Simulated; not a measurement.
Take the following structure.

```
Mo Se
1.0
     3.27620    0.00000    0.00000
    -1.63810    2.83727    0.00000
     0.00000    0.00000   12.73177
Mo Se
2 4
Direct
  0.33333 0.66667 0.25000
  0.66667 0.33333 0.75000
  0.33333 0.66667 0.61848
  0.66667 0.33333 0.11848
  0.33333 0.66667 0.88152
  0.66667 0.33333 0.38152
```

Q: Describe what this structure looks like.

A: Formula: MoSe₂. Its lattice is primitive hexagonal, its space group P6_3/mmc (No. 194). Structure type: 2H molybdenite (MoS₂) type. The cell has 6 atoms, namely 2 Mo, 4 Se. Mo is coordinated by six Se in a trigonal prismatic arrangement at 2.53 Å. Each Se atom is coordinated by three Mo in a trigonal pyramidal arrangement at 2.53 Å. Some metal-metal contacts may not be counted. The contacts within bonding distance build MoSe2 layers parallel to (001).

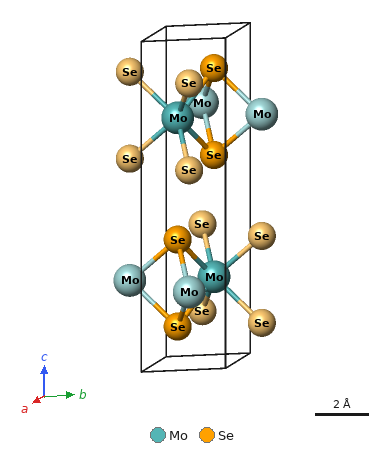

Ball-and-stick model, viewed slightly off an axis. The edges of the conventional unit cell are marked. The bonded neighbours beyond the faces are included, in fainter colours. Colours: molybdenum teal, selenium orange.

Its origin is a structure as deposited in the Crystallography Open Database. Earlier steps of the study may have refined or changed the cell and positions. It was the input of a calculation with the program.

Cost: the PBE+D3(BJ) single point behind this (6 atoms in its input) took 11 s of wall time on one thread of Intel Xeon Platinum 8259CL (Skylake/Cascade Lake), with a peak memory of 0.55 GiB. Launch command: `dft run input.yaml --threads 1 --pin off --max-ram 2560MiB --backend cpu --events-out ev --progress --plain --runs-dir out`. The host was shared with other jobs. The program was a development build.
